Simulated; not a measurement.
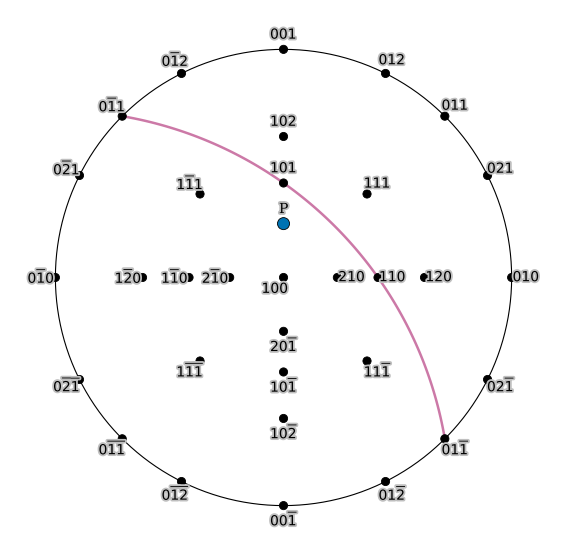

For SrSnO3, a calculation's input that goes back to an entry of the Crystallography Open Database (an earlier step may have relaxed or displaced it): stereographic projection of plane normals (upper hemisphere) centred on (1 0 0). Symmetry computed with spglib at a tolerance of 0.002 Å; standard conventional cell.

a = 4.107 Å, b = 4.107 Å, c = 4.107 Å, α = 90.00°, β = 90.00°, γ = 90.00°.

Q: Index the pole marked P.

A: P is (2 0 1), 26.6° from the centre.

Q: Which zone does the coloured great circle trace?

A: The zone [1 −1 −1]: its poles satisfy h − k − l = 0.

Q: What is the angle between the normals of (0 −1 0) and (1 0 −2), and what are their d_hkl = 1/|g|?

A: 90.0°; d = 4.107 Å and 1.837 Å.

The PBE single point behind this (5 atoms in its input) took 83 s (wall time) on one thread of Intel Xeon Platinum 8259CL (Skylake/Cascade Lake). The host was shared, and the program was a development build.
